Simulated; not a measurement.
# Geometry relaxation of Zn6GaO8 (part 1 of 2)

- system: Zn6GaO8 (defect cell, 15 atoms in the cell)
- method: DFT LDA, scalar-relativistic, plane waves, PAW, PAW set soft_1, spin-polarised

The structure derives from an entry of the Crystallography Open Database. It belongs to a series of runs on one base structure; here: end point A relaxed.

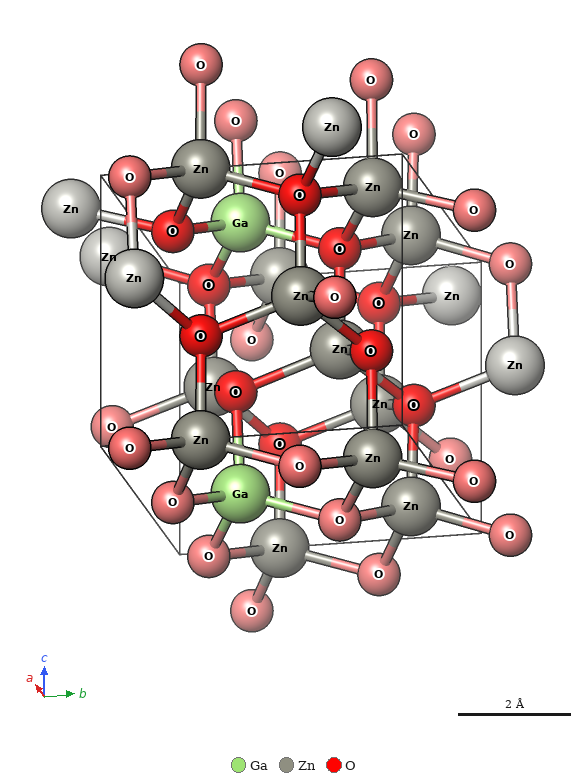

The starting structure (ball-and-stick view of the cell of the calculation, seen at an oblique angle; neighbours outside the cell are drawn fainter). An atom can appear more than once, as a periodic image.

### Summary

```csv
quantity,value
outcome,converged
electrons treated,133
free energy,−27627.1589 eV
Fermi energy,6.169 eV
net moment of the cell,0.00 μB
integrated absolute moment,0.00 μB
final volume,180.44 Å³
largest force (length of the vector) at the end,0.022 eV/Å
hardware,"2 threads of Arm Neoverse V1, 24 GiB of memory available, shared host"
wall time,2.4 min (CPU time 4.7 min)
peak memory,0.6 GiB
```

### Notes

The electronic state found may not be the lowest one. Notes on the run: a screening estimate came out negative during mixing; the PAW datasets were made with another functional; starting moments were lost or changed. The k-point mesh may be coarse for a cell of this size, so the results may not be converged.

### Input
```yaml
crystal:
  lattice:
    - [-3.195, -5.533902, 0.0]
    - [4.7925, -2.766951, 0.0]
    - [0.0, 0.0, 5.1027]
  atoms:
    - { symbol: Ga, position: [0.4993744, 0.3320655, -0.0008427], spin: 1.0 }
    - { symbol: Zn, position: [0.5066454, 0.6634656, 0.502383] }
    - { symbol: O, position: [0.4979916, 0.3170604, 0.3764348] }
    - { symbol: O, position: [0.496819, 0.6610801, 0.8777542] }
    - { symbol: Zn, position: [0.2546762, 0.8338492, 0.0105638] }
    - { symbol: Zn, position: [0.2502544, 0.177363, 0.5056818] }
    - { symbol: O, position: [0.2468731, 0.8416746, 0.3853983] }
    - { symbol: O, position: [0.2546019, 0.1636307, 0.8787905] }
    - { symbol: Zn, position: [0.0034295, 0.3326297, -0.0037359] }
    - { symbol: Zn, position: [0.00464, 0.6654094, 0.5009957] }
    - { symbol: O, position: [-0.0015211, 0.3327464, 0.3820257] }
    - { symbol: O, position: [0.0061778, 0.6625875, 0.8720902] }
    - { symbol: Zn, position: [0.7462312, 0.8356334, -0.0086542] }
    - { symbol: O, position: [0.7503192, 0.8326442, 0.3862051] }
    - { symbol: O, position: [0.7450678, 0.1728439, 0.8811517] }
magnetization:
  spin_polarized: true
basis:
  ecutwfc: 420.0
kpoints:
  mp_grid: { grid: [2, 2, 2] }
hamiltonian:
  xc: lda
  pseudopotentials: { kind: paw, paw: { folder: soft_1 } }
scf:
  occupations: { method: fermi_dirac, width: 0.02 }
  lower_state_search: "off"
relax:
  f_tol: 0.03
  max_steps: 60
  adjacent_minimum: "off"
output:
  write_density: true
  write_potential: true
  elf: true
  volumetric_format: npy
```

Run as:
```bash
dft run input.yaml --threads 2 --pin off --max-ram 5120MiB --backend cpu --events-out ev --progress --plain --runs-dir out
```

### Log
```
Warning: [file] the record states the generating functional pbe (its physics header spells it `PBE`), which answers neither for hamiltonian.xc's functional nor for the lda family's — results may be inconsistent (PPs are generated against a specific XC)
Warning: [file] the record states the generating functional pbe (its physics header spells it `PBE`), which answers neither for hamiltonian.xc's functional nor for the lda family's — results may be inconsistent (PPs are generated against a specific XC)
Warning: [file] the record states the generating functional pbe (its physics header spells it `PBE`), which answers neither for hamiltonian.xc's functional nor for the lda family's — results may be inconsistent (PPs are generated against a specific XC)
Engine: dft, aarch64-unknown-linux-gnu
Pseudopotentials: kind: paw
Pseudopotential: Ga, paw, valence charge 13, recommended cutoff 420 eV (normal), [file]
Pseudopotential: Zn, paw, valence charge 12, recommended cutoff 420 eV (normal), [file]
Pseudopotential: O, paw, valence charge 6, recommended cutoff 420 eV (normal), [file]
Functional definition: SPW92
  exchange = slater_x
  correlation = pw_c
Crystal: 15 atoms, lattice volume = 180.440 Å³
Basis set: ecut = 420 eV, 3535 PW (Γ)
Bands: 82, of which v1, the nominal top of the filled ones, is band 67 counted from 1 (66 counted from 0)
Symmetry: 1 space group operations
Space group: P1 (ITA 1), of the structure as read, at distance tolerance 5.7e-5 Å
Magnetic group: BNS 1.1 (UNI 1), of the structure as read, at distance tolerance 5.7e-5 Å
k-points: 8
Non-local potential: Ga, projectors of the file, l = 0: 2, l = 1: 2, l = 2: 3, l = 3: 1
Non-local potential: Zn, projectors of the file, l = 0: 2, l = 1: 2, l = 2: 3, l = 3: 1
Non-local potential: O, projectors of the file, l = 0: 2, l = 1: 2, l = 2: 1
PAW form: soft (Blöchl's): semilocal exchange-correlation on the pseudo side does not see the compensation charge
PAW frozen core: Ga, regenerated for the run's functional, and the local potential with it (the file was generated under x = pbe(κ = 0.804, μ = 0.2195149727645171), c = pbe(β = 0.06672455060314922))
PAW frozen core: Zn, regenerated for the run's functional, and the local potential with it (the file was generated under x = pbe(κ = 0.804, μ = 0.2195149727645171), c = pbe(β = 0.06672455060314922))
PAW frozen core: O, regenerated for the run's functional, and the local potential with it (the file was generated under x = pbe(κ = 0.804, μ = 0.2195149727645171), c = pbe(β = 0.06672455060314922))
PAW one-centre angular grid: Ga, 590 points (default); XC on 64 Gauss nodes
PAW one-centre angular grid: Zn, 590 points (default); XC on 64 Gauss nodes
PAW one-centre angular grid: O, 110 points (default); XC on 64 Gauss nodes
Initial density: superposition of atomic densities (chi_scale 0.1, normalization cell, long waves kept (reshape's long-wave potential 0.30 eV rms))
Starting moments: Σ|m| = 1 μB on 1 of 15 sites
Initial wavefunctions: pseudopotential atomic-orbital guess
Functional: x = slater, c = lda
SCF iter   1: F=—  HF=-27630.001041 eV  |F-HF|=—  |Δ(HF+E_count)|=         —  Δρ=7.37e-2 (↑5.65e-2 ↓7.37e-2)  dr2=1.26e1  dr2_m=2.04e0  M=0.019 μB ∫|m|=0.069 μB  β_m=0.30  ethr=3.10e-3  ⟨swp⟩=6.1  Hψ=5672  notcnv=0  defer=2
preconditioner: auto → Resta (q_TF=auto, 2.593 Å⁻¹)  ε∞=5.8  [insulator: Δε(μ)=0.082 eV  Ē_g=14.533 eV  σ=0.020 eV  W_gap=0.77  n_scr=56 (ndim 8)  ℏωp=31.9 eV  f_vac=0.020  D(μ)=5.16/eV (n_scr^D=34)  ε∞_Penn≈5.8]
spin=Collinear: Resta preconditioning applied to the charge; magnetization (m = ρ↑ − ρ↓) channel mixes plain (no charge-response kernel on spin).
SCF iter   2: F=—  HF=-27627.188738 eV  |F-HF|=—  |Δ(HF+E_count)|=    2.81e0  Δρ=4.30e-2 (↑2.87e-2 ↓4.30e-2)  dr2=3.35e0  dr2_m=1.01e0  M=0.036 μB ∫|m|=0.065 μB  β_m=0.30  ethr=3.10e-3  ⟨swp⟩=2.0  Hψ=2490  notcnv=0  defer=134
preconditioner: auto → Kerker (q_TF=auto, 2.593 Å⁻¹)  [metal: Δε(μ)=0.005 eV  Ē_g=13.947 eV  σ=0.020 eV  W_gap=0.06  n_scr=56 (ndim 8)  ℏωp=31.9 eV  f_vac=0.020  D(μ)=11.65/eV (n_scr^D=128)]
spin=Collinear: Kerker preconditioning applied to the charge; magnetization (m = ρ↑ − ρ↓) channel mixes plain (no charge-response kernel on spin).
SCF iter   3: F=—  HF=-27626.504661 eV  |F-HF|=—  |Δ(HF+E_count)|=   6.84e-1  Δρ=2.52e-2 (↑1.64e-2 ↓2.52e-2)  dr2=8.86e-1  dr2_m=5.00e-1  M=0.019 μB ∫|m|=0.044 μB  β_m=0.30  ethr=2.52e-3  ⟨swp⟩=3.0  Hψ=2462  notcnv=0  defer=134
SCF iter   4: F=—  HF=-27626.349815 eV  |F-HF|=—  |Δ(HF+E_count)|=   1.55e-1  Δρ=1.64e-2 (↑1.13e-2 ↓1.64e-2)  dr2=3.27e-1  dr2_m=2.48e-1  M=0.024 μB ∫|m|=0.041 μB  β_m=0.30  ethr=6.66e-4  ⟨swp⟩=2.0  Hψ=1303  notcnv=0  defer=134
SCF iter   5: F=—  HF=-27626.328416 eV  |F-HF|=—  |Δ(HF+E_count)|=   2.14e-2  Δρ=1.01e-2 (↑1.01e-2 ↓8.71e-3)  dr2=6.61e-2  dr2_m=1.23e-1  M=0.028 μB ∫|m|=0.040 μB  β_m=0.30  ethr=2.46e-4  ⟨swp⟩=2.8  Hψ=2347  notcnv=0  defer=134
SCF iter   6: F=—  HF=-27626.339110 eV  |F-HF|=—  |Δ(HF+E_count)|=   1.07e-2  Δρ=7.22e-3 (↑7.22e-3 ↓6.42e-3)  dr2=4.91e-2  dr2_m=6.12e-2  M=0.027 μB ∫|m|=0.036 μB  β_m=0.30  ethr=4.97e-5  ⟨swp⟩=2.1  Hψ=2308  notcnv=0  defer=134
Mixer restart at iter 6: flushing history
spin-set hold released at iteration 6 (site moments contracting): the magnetisation degrees of freedom join the quasi-Newton model from the next iteration; the mixer history was flushed
SCF iter   7: F=—  HF=-27626.338284 eV  |F-HF|=—  |Δ(HF+E_count)|=   8.26e-4  Δρ=4.95e-3 (↑4.95e-3 ↓4.30e-3)  dr2=1.67e-2  dr2_m=3.05e-2  M=0.035 μB ∫|m|=0.041 μB  β_m=0.58  ethr=3.69e-5  ⟨swp⟩=2.0  Hψ=1290  notcnv=0  defer=134
SCF iter   8: F=—  HF=-27626.350226 eV  |F-HF|=—  |Δ(HF+E_count)|=   1.19e-2  Δρ=4.15e-3 (↑3.86e-3 ↓4.15e-3)  dr2=1.10e-1  dr2_m=1.43e-3  M=0.047 μB ∫|m|=0.050 μB  β_m=0.47  ethr=1.26e-5  ⟨swp⟩=2.0  Hψ=2276  notcnv=0  defer=134
SCF iter   9: F=—  HF=-27626.339314 eV  |F-HF|=—  |Δ(HF+E_count)|=   1.09e-2  Δρ=7.37e-4 (↑7.37e-4 ↓5.30e-4)  dr2=2.85e-3  dr2_m=3.25e-4  M=0.073 μB ∫|m|=0.076 μB  β_m=0.50  ethr=1.26e-5  ⟨swp⟩=2.0  Hψ=2340  notcnv=0  defer=134
SCF iter  10: F=—  HF=-27626.339352 eV  |F-HF|=—  |Δ(HF+E_count)|=   3.80e-5  Δρ=7.77e-4 (↑6.14e-4 ↓7.77e-4)  dr2=1.34e-3  dr2_m=6.15e-4  M=0.100 μB ∫|m|=0.103 μB  β_m=0.75  ethr=2.14e-6  ⟨swp⟩=1.5  Hψ=1254  notcnv=0  defer=134
SCF iter  11: F=—  HF=-27626.339872 eV  |F-HF|=—  |Δ(HF+E_count)|=   5.20e-4  Δρ=1.08e-3 (↑1.08e-3 ↓9.02e-4)  dr2=1.03e-3  dr2_m=1.49e-3  M=0.165 μB ∫|m|=0.170 μB  β_m=0.87  ethr=1.01e-6  ⟨swp⟩=2.0  Hψ=2150  notcnv=0  defer=134
SCF iter  12: F=—  HF=-27626.341012 eV  |F-HF|=—  |Δ(HF+E_count)|=   1.14e-3  Δρ=1.35e-3 (↑1.35e-3 ↓1.35e-3)  dr2=2.49e-4  dr2_m=2.96e-3  M=0.264 μB ∫|m|=0.274 μB  β_m=0.94  ethr=7.72e-7  ⟨swp⟩=2.0  Hψ=2150  notcnv=0  defer=134
SCF iter  13: F=—  HF=-27626.342544 eV  |F-HF|=—  |Δ(HF+E_count)|=   1.53e-3  Δρ=1.40e-3 (↑1.35e-3 ↓1.40e-3)  dr2=3.04e-4  dr2_m=3.05e-3  M=0.339 μB ∫|m|=0.356 μB  β_m=0.97  ethr=1.88e-7  ⟨swp⟩=2.1  Hψ=2187  notcnv=0  defer=134
SCF iter  14: F=—  HF=-27626.342302 eV  |F-HF|=—  |Δ(HF+E_count)|=   2.42e-4  Δρ=1.42e-3 (↑1.42e-3 ↓1.37e-3)  dr2=3.89e-4  dr2_m=3.12e-3  M=0.329 μB ∫|m|=0.346 μB  β_m=0.34  ethr=1.88e-7  ⟨swp⟩=2.0  Hψ=2224  notcnv=0  defer=134
SCF iter  15: F=—  HF=-27626.343019 eV  |F-HF|=—  |Δ(HF+E_count)|=   7.17e-4  Δρ=1.34e-3 (↑1.34e-3 ↓1.29e-3)  dr2=6.32e-4  dr2_m=2.80e-3  M=0.362 μB ∫|m|=0.384 μB  β_m=0.14  ethr=1.88e-7  ⟨swp⟩=2.0  Hψ=2232  notcnv=0  defer=134
SCF iter  16: F=—  HF=-27626.342296 eV  |F-HF|=—  |Δ(HF+E_count)|=   7.23e-4  Δρ=1.40e-3 (↑1.31e-3 ↓1.40e-3)  dr2=5.58e-4  dr2_m=2.85e-3  M=0.321 μB ∫|m|=0.337 μB  β_m=0.84  ethr=1.88e-7  ⟨swp⟩=2.0  Hψ=2265  notcnv=0  defer=134
SCF iter  17: F=—  HF=-27626.340900 eV  |F-HF|=—  |Δ(HF+E_count)|=   1.40e-3  Δρ=1.42e-3 (↑1.42e-3 ↓1.31e-3)  dr2=1.10e-3  dr2_m=2.83e-3  M=0.259 μB ∫|m|=0.270 μB  β_m=0.20  ethr=1.88e-7  ⟨swp⟩=2.2  Hψ=2201  notcnv=0  defer=134
SCF iter  18: F=—  HF=-27626.339745 eV  |F-HF|=—  |Δ(HF+E_count)|=   1.15e-3  Δρ=9.82e-4 (↑9.33e-4 ↓9.82e-4)  dr2=4.62e-4  dr2_m=1.42e-3  M=0.163 μB ∫|m|=0.170 μB  β_m=0.96  ethr=1.88e-7  ⟨swp⟩=2.2  Hψ=2220  notcnv=0  defer=134
SCF iter  19: F=—  HF=-27626.339187 eV  |F-HF|=—  |Δ(HF+E_count)|=   5.59e-4  Δρ=5.58e-4 (↑5.58e-4 ↓4.09e-4)  dr2=5.43e-4  dr2_m=1.94e-4  M=0.045 μB ∫|m|=0.046 μB  β_m=0.98  ethr=1.88e-7  ⟨swp⟩=2.4  Hψ=2302  notcnv=0  defer=134
SCF iter  20: F=—  HF=-27626.339038 eV  |F-HF|=—  |Δ(HF+E_count)|=   1.49e-4  Δρ=3.76e-4 (↑3.76e-4 ↓2.48e-4)  dr2=2.11e-4  dr2_m=1.15e-4  M=-0.049 μB ∫|m|=0.052 μB  β_m=0.75  ethr=1.88e-7  ⟨swp⟩=2.2  Hψ=2194  notcnv=0  defer=134
SCF iter  21: F=—  HF=-27626.339037 eV  |F-HF|=—  |Δ(HF+E_count)|=   4.41e-7  Δρ=3.86e-4 (↑2.35e-4 ↓3.86e-4)  dr2=1.05e-4  dr2_m=1.39e-4  M=-0.056 μB ∫|m|=0.059 μB  β_m=0.20  ethr=1.59e-7  ⟨swp⟩=2.0  Hψ=2183  notcnv=0  defer=134
[...]
WARN: the starting moments were not kept: the SCF closed with an absolute magnetisation of 5.7e-4 μB, where they sum to 1 μB in size (1 site). That is at most 0.1 of that sum. Measured as dr2_m measures the in/out step, that magnetisation stands 8.8e-8 eV from none, at or under the dr2_threshold of 2.3e-5 eV: it is no larger than a step whose dr2_m would equal this threshold. The system may hold no moment; this SCF shows only that its start led to no more than that. To try another start: raise the starting moments (crystal.atoms[].spin, magnetization.per_species, magnetization.initial_magnetization, or on a non-collinear deck that types none of these the spinor_matrix: blocks that start its atoms; where the total moment is fixed, keep their sum and leave initial_magnetization as it is; typed ones take the place of any that the run laid by itself, positive ones on a crystal's lanthanoids without a Hubbard term where scf.initial_density.shell_occupations: [] is typed) or, if the notice of its spin-set hold's release reads "site moments contracting" or "site moments show no strong build", lengthen the hold (scf.mixing.spin_hold: { on: { confirm: 4 } }). Each may lead to a state that holds a moment. A second SCF, from the converged charge density, with the starting moments and any scf.initial_density.shell_occupations laid on it anew, would have followed, and was not run: the deck does not ask for one (magnetization.retry_lost_moments is false, the default). To let it run, set magnetization.retry_lost_moments: true and run the deck again, where that key's refused combinations let it; where memory then withholds it, that run's warning says so.
The SCF converged. Along the directions that its mixing steps explored, a Ritz value of the dielectric operator 1 − χ₀K read negative at each of the last 4 readings (its real part and the size of its imaginary part sum to between -0.86 and -0.82).
  greatest PAW one-centre occupation: 0.996 electrons in one spin orbital (limit 2), on the Ga atom at site 0 (counted from 0), in its partial waves of l = 2
relax step   1: F+E_penalty+E_count = -27626.33896971 eV  Δ(F+E_penalty+E_count) = +0.000e0 eV  max|allowed force component| = 1.356e0 eV/Å  Δτ_max = 0.0000 Å  (42 SCF iters, dr2 threshold 2.25e-5 eV, accepted)
Initial density: handed on by an earlier stage of this run
Starting moments: Σ|m| = 1 μB on 1 of 15 sites; this step starts from the density that it was given
Initial wavefunctions: those handed on with the density
preconditioner: auto → Kerker (q_TF=auto, 2.593 Å⁻¹)  [metal: Δε(μ)=0.024 eV  Ē_g=13.422 eV  σ=0.020 eV  W_gap=0.29  n_scr=56 (ndim 8)  ℏωp=31.9 eV  f_vac=0.062  D(μ)=11.23/eV (n_scr^D=118)]
spin=Collinear: Kerker preconditioning applied to the charge; magnetization (m = ρ↑ − ρ↓) channel mixes plain (no charge-response kernel on spin).
the starting moments were not kept: the SCF closed with an absolute magnetisation of 4.2e-4 μB, where they sum to 1 μB in size (1 site). That is at most 0.1 of that sum. Measured as dr2_m measures the in/out step, that magnetisation stands 6.6e-8 eV from none, at or under the dr2_threshold of 1.0e-7 eV: it is no larger than a step whose dr2_m would equal this threshold.
The SCF converged. Along the directions that its mixing steps explored, a Ritz value of the dielectric operator 1 − χ₀K read negative at each of the last 4 readings (its real part and the size of its imaginary part sum to between -0.74 and -0.74).
relax step   2: F+E_penalty+E_count = -27626.84807966 eV  Δ(F+E_penalty+E_count) = -5.091e-1 eV  max|allowed force component| = 7.911e-1 eV/Å  Δτ_max = 0.1000 Å  (19 SCF iters, accepted)
preconditioner: auto → Kerker (q_TF=auto, 2.593 Å⁻¹)  [metal: Δε(μ)=0.033 eV  Ē_g=13.555 eV  σ=0.020 eV  W_gap=0.39  n_scr=56 (ndim 8)  ℏωp=31.9 eV  f_vac=0.075  D(μ)=9.28/eV (n_scr^D=86)]
spin=Collinear: Kerker preconditioning applied to the charge; magnetization (m = ρ↑ − ρ↓) channel mixes plain (no charge-response kernel on spin).
the starting moments were not kept: the SCF closed with an absolute magnetisation of 1.2e-4 μB, where they sum to 1 μB in size (1 site). That is at most 0.1 of that sum. Measured as dr2_m measures the in/out step, that magnetisation stands 5.4e-9 eV from none, at or under the dr2_threshold of 1.0e-7 eV: it is no larger than a step whose dr2_m would equal this threshold.
The SCF converged. Along the directions that its mixing steps explored, a Ritz value of the dielectric operator 1 − χ₀K read negative at each of the last 4 readings (its real part and the size of its imaginary part sum to between -0.43 and -0.42).
  greatest PAW one-centre occupation: 0.997 electrons in one spin orbital (limit 2), on the Ga atom at site 0 (counted from 0), in its partial waves of l = 2
relax step   3: F+E_penalty+E_count = -27627.15137996 eV  Δ(F+E_penalty+E_count) = -3.033e-1 eV  max|allowed force component| = 2.059e-1 eV/Å  Δτ_max = 0.1318 Å  (21 SCF iters, accepted)
preconditioner: auto → Kerker (q_TF=auto, 2.593 Å⁻¹)  [metal: Δε(μ)=0.046 eV  Ē_g=13.616 eV  σ=0.020 eV  W_gap=0.47  n_scr=56 (ndim 8)  ℏωp=31.9 eV  f_vac=0.079  D(μ)=11.00/eV (n_scr^D=106)]
spin=Collinear: Kerker preconditioning applied to the charge; magnetization (m = ρ↑ − ρ↓) channel mixes plain (no charge-response kernel on spin).
the starting moments were not kept: the SCF closed with an absolute magnetisation of 2.4e-5 μB, where they sum to 1 μB in size (1 site). That is at most 0.1 of that sum. Measured as dr2_m measures the in/out step, that magnetisation stands 2.0e-10 eV from none, at or under the dr2_threshold of 1.0e-7 eV: it is no larger than a step whose dr2_m would equal this threshold.
The SCF converged. Along the directions that its mixing steps explored, a Ritz value of the dielectric operator 1 − χ₀K read negative at each of the last 4 readings (its real part and the size of its imaginary part sum to between -0.41 and -0.40).
relax step   4: F+E_penalty+E_count = -27627.15773965 eV  Δ(F+E_penalty+E_count) = -6.360e-3 eV  max|allowed force component| = 5.660e-2 eV/Å  Δτ_max = 0.0473 Å  (20 SCF iters, accepted)
preconditioner: auto → Kerker (q_TF=auto, 2.593 Å⁻¹)  [metal: Δε(μ)=0.034 eV  Ē_g=13.610 eV  σ=0.020 eV  W_gap=0.37  n_scr=56 (ndim 8)  ℏωp=31.9 eV  f_vac=0.078  D(μ)=11.31/eV (n_scr^D=118)]
spin=Collinear: Kerker preconditioning applied to the charge; magnetization (m = ρ↑ − ρ↓) channel mixes plain (no charge-response kernel on spin).
the starting moments were not kept: the SCF closed with an absolute magnetisation of 1.6e-5 μB, where they sum to 1 μB in size (1 site). That is at most 0.1 of that sum. Measured as dr2_m measures the in/out step, that magnetisation stands 6.3e-11 eV from none, at or under the dr2_threshold of 1.0e-7 eV: it is no larger than a step whose dr2_m would equal this threshold.
The SCF converged. Along the directions that its mixing steps explored, a Ritz value of the dielectric operator 1 − χ₀K read negative at each of the last 4 readings (its real part and the size of its imaginary part sum to between -0.41 and -0.39).
relax step   5: F+E_penalty+E_count = -27627.15885764 eV  Δ(F+E_penalty+E_count) = -1.118e-3 eV  max|allowed force component| = 1.618e-2 eV/Å  Δτ_max = 0.0226 Å  (19 SCF iters, accepted)
```

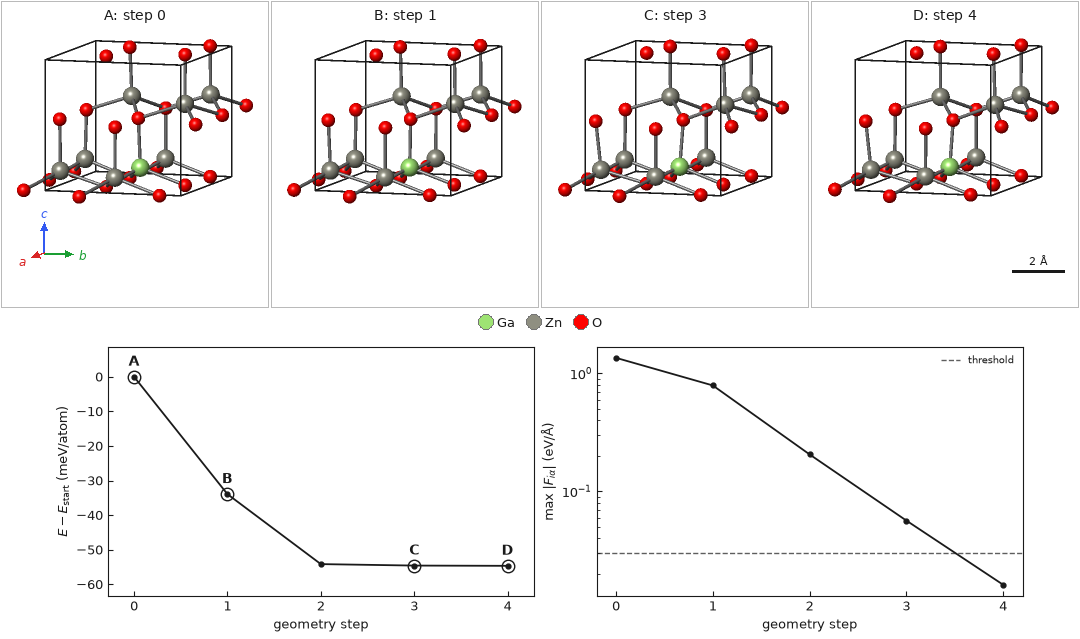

Frames of the relaxation (ball-and-stick view of the cell of the calculation (origin shifted), with bonded neighbours outside it, seen slightly off an axis) above the curves, on which the letters mark them (the first geometry is step 0 here and step 1 in the log).
